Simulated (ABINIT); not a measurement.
**SiC: GW calculation (part 3 of 3)**

SiC (P6₃mc, 4 atoms in the cell); Kohn-Sham DFT of a periodic cell, PBEsol, PseudoDojo NC SR PBEsol v0.4.1 standard, GW, no spin polarisation (ABINIT 10.8.3); cutoff 1006.82 eV, 5×5×2 k-mesh, fixed occupations. The structure derives from an entry of the Crystallography Open Database.

Geometry of the input (Å; fractional positions):
```
3.0760  0.0000  0.0000
-1.5380  2.6639  0.0000
0.0000  0.0000  5.0480
Si 0.6667  0.3333  0.5000
Si 0.3333  0.6667  0.0000
C  0.6667  0.3333  0.8850
C  0.3333  0.6667  0.3850
```

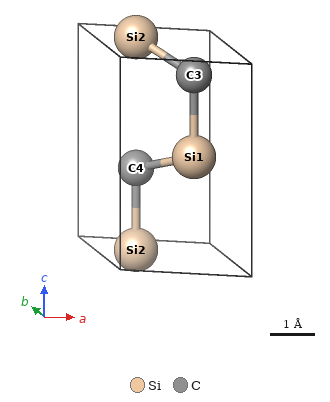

**Figure 1.** The structure as given in the input (ball-and-stick view of the cell of the calculation, seen slightly off an axis; atoms are numbered from 1 in the order of the input).

## Output, continued
```
 ==== K-mesh for the wavefunctions ====
 Number of points in the irreducible wedge :    10
 Reduced coordinates and weights :

     1)     0.00000000E+00  0.00000000E+00  0.00000000E+00       0.02000
     2)     2.00000000E-01  0.00000000E+00  0.00000000E+00       0.12000
     3)     4.00000000E-01  0.00000000E+00  0.00000000E+00       0.12000
     4)     2.00000000E-01  2.00000000E-01  0.00000000E+00       0.12000
     5)     4.00000000E-01  2.00000000E-01  0.00000000E+00       0.12000
     6)     0.00000000E+00  0.00000000E+00  5.00000000E-01       0.02000
     7)     2.00000000E-01  0.00000000E+00  5.00000000E-01       0.12000
     8)     4.00000000E-01  0.00000000E+00  5.00000000E-01       0.12000
     9)     2.00000000E-01  2.00000000E-01  5.00000000E-01       0.12000
    10)     4.00000000E-01  2.00000000E-01  5.00000000E-01       0.12000

 Together with 12 symmetry operations and time-reversal symmetry
 yields    50 points in the full Brillouin Zone.

 ==== Q-mesh for screening function ====
 Number of points in the irreducible wedge :    10
 Reduced coordinates and weights :

     1)     0.00000000E+00  0.00000000E+00  0.00000000E+00       0.02000
     2)     2.00000000E-01  0.00000000E+00  0.00000000E+00       0.12000
     3)     4.00000000E-01  0.00000000E+00  0.00000000E+00       0.12000
     4)     2.00000000E-01  2.00000000E-01  0.00000000E+00       0.12000
     5)     4.00000000E-01  2.00000000E-01  0.00000000E+00       0.12000
     6)     0.00000000E+00  0.00000000E+00  5.00000000E-01       0.02000
     7)     2.00000000E-01  0.00000000E+00  5.00000000E-01       0.12000
     8)     4.00000000E-01  0.00000000E+00  5.00000000E-01       0.12000
     9)     2.00000000E-01  2.00000000E-01  5.00000000E-01       0.12000
    10)     4.00000000E-01  2.00000000E-01  5.00000000E-01       0.12000

 Together with 12 symmetry operations and time-reversal symmetry
 yields    50 points in the full Brillouin Zone.

 vcoul_init : cutoff-mode = AUXILIARY_FUNCTION
 q-points for optical limit:   1
     1)      0.000010    0.000020    0.000030
 setmesh: FFT mesh size selected  =    27x   27x   54
          total number of points  =        39366

 Number of electrons calculated from density =   16.0000; Expected =   16.0000
 average of density, n =  0.057319
 r_s =    1.6089
 omega_plasma =   23.0944 [eV]

 === KS Band Gaps ===
  >>>> For spin  1
   Minimum direct gap =   4.0728 [eV], located at k-point      :   0.4000  0.0000  0.0000
   Fundamental gap    =   2.6930 [eV], Top of valence bands at :   0.0000  0.0000  0.0000
                                       Bottom of conduction at :   0.4000  0.0000  0.0000
 SIGMA fundamental parameters:
 COHSEX
 number of plane-waves for SigmaX                 2997
 number of plane-waves for SigmaC and W            245
 number of plane-waves for wavefunctions          2997
 number of bands                                    16
 number of independent spin polarizations            1
 number of spinorial components                      1
 number of k-points in IBZ                          10
 number of q-points in IBZ                          10
 number of symmetry operations                      12
 number of k-points in BZ                           50
 number of q-points in BZ                           50
 number of frequencies for dSigma/dE                 1
 frequency step for dSigma/dE [eV]                0.00
 number of omega for Sigma on real axis              0
 max omega for Sigma on real axis  [eV]           0.00
 zcut for avoiding poles [eV]                     0.10

 EPSILON^-1 parameters (SCR file):
 dimension of the eps^-1 matrix on file            245
 dimension of the eps^-1 matrix used               245
 number of plane-waves for wavefunctions          1365
 number of bands                                    50
 number of q-points in IBZ                          10
 number of frequencies                               1
 number of real frequencies                          1
 number of imag frequencies                          0

 matrix elements of self-energy operator (all in [eV])

 Perturbative Calculation

--- !SelfEnergy_ee
iteration_state: {dtset: 4, }
kpoint     : [   0.000,    0.000,    0.000, ]
spin       : 1
KS_gap     :    4.553
QP_gap     :    6.418
Delta_QP_KS:    1.865
data: !SigmaeeData |
     Band     E0 <VxcDFT>   SigX SigC(E0)      Z dSigC/dE  Sig(E)    E-E0       E
        8   7.363 -14.748 -17.269  -0.371   1.000   0.000 -17.640  -2.892   4.472
        9  11.917 -12.223  -6.983  -6.267   1.000   0.000 -13.250  -1.027  10.889
...

--- !SelfEnergy_ee
iteration_state: {dtset: 4, }
kpoint     : [   0.400,    0.000,    0.000, ]
spin       : 1
KS_gap     :    4.073
QP_gap     :    6.089
Delta_QP_KS:    2.017
data: !SigmaeeData |
     Band     E0 <VxcDFT>   SigX SigC(E0)      Z dSigC/dE  Sig(E)    E-E0       E
        8   5.984 -14.451 -17.682   0.165   1.000   0.000 -17.517  -3.066   2.918
        9  10.056 -10.757  -6.042  -5.764   1.000   0.000 -11.806  -1.049   9.007
...

== END DATASET(S) ==============================================================
================================================================================

 -outvars: echo values of variables after computation  --------
            acell      5.8127975593E+00  5.8127975593E+00  9.5393374771E+00 Bohr
           etotal1    -2.0509226493E+01
           etotal3     0.0000000000E+00
           etotal4     0.0000000000E+00
            fcart1    -3.7058166168E-28 -2.1395542212E-28  1.3873270195E-02
                       3.7058166168E-28  2.1395542212E-28  1.3873270195E-02
                      -0.0000000000E+00 -0.0000000000E+00 -1.3873270195E-02
                      -0.0000000000E+00 -0.0000000000E+00 -1.3873270195E-02
            fcart3     0.0000000000E+00  0.0000000000E+00  0.0000000000E+00
                       0.0000000000E+00  0.0000000000E+00  0.0000000000E+00
                       0.0000000000E+00  0.0000000000E+00  0.0000000000E+00
                       0.0000000000E+00  0.0000000000E+00  0.0000000000E+00
            fcart4     0.0000000000E+00  0.0000000000E+00  0.0000000000E+00
                       0.0000000000E+00  0.0000000000E+00  0.0000000000E+00
                       0.0000000000E+00  0.0000000000E+00  0.0000000000E+00
                       0.0000000000E+00  0.0000000000E+00  0.0000000000E+00
            rprim      1.0000000000E+00  0.0000000000E+00  0.0000000000E+00
                      -5.0000000000E-01  8.6602540380E-01  0.0000000000E+00
                       0.0000000000E+00  0.0000000000E+00  1.0000000000E+00
           strten1    -5.6146172521E-05 -5.6146172699E-05  9.3924211101E-05
                       0.0000000000E+00  0.0000000000E+00  0.0000000000E+00
           strten3     0.0000000000E+00  0.0000000000E+00  0.0000000000E+00
                       0.0000000000E+00  0.0000000000E+00  0.0000000000E+00
           strten4     0.0000000000E+00  0.0000000000E+00  0.0000000000E+00
                       0.0000000000E+00  0.0000000000E+00  0.0000000000E+00
           xangst      1.5379999989E+00  8.8796471342E-01  2.5239999983E+00
                       7.3321545410E-18  1.7759294268E+00  0.0000000000E+00
                       1.5379999989E+00  8.8796471342E-01  4.4674799970E+00
                       7.3321545410E-18  1.7759294268E+00  1.9434799987E+00
             xred      6.6666666667E-01  3.3333333333E-01  5.0000000000E-01
                       3.3333333333E-01  6.6666666667E-01  0.0000000000E+00
                       6.6666666667E-01  3.3333333333E-01  8.8500000000E-01
                       3.3333333333E-01  6.6666666667E-01  3.8500000000E-01
 Calculation completed.
```

## Key numbers

```json
{"quantity": "outcome", "value": "converged"}
{"quantity": "space group (tolerance 0.01 Å)", "value": "P6₃mc (186)"}
{"quantity": "electrons treated", "value": "16"}
{"quantity": "quasiparticle gap", "value": "4.54 eV"}
{"quantity": "gap on the k-point mesh", "value": "2.69 eV"}
{"quantity": "hardware", "value": "1 thread of Arm Neoverse V1, 24 GiB of memory available, shared host"}
{"quantity": "wall time", "value": "63 s"}
{"quantity": "peak memory", "value": "0.17 GiB"}
```

Also noted for this run: FFT mesh not compatible with symmetries. Wavefunction symmetrization should not be done in r-space!. Points of doubt noted for this run: k mesh coarse for many body.
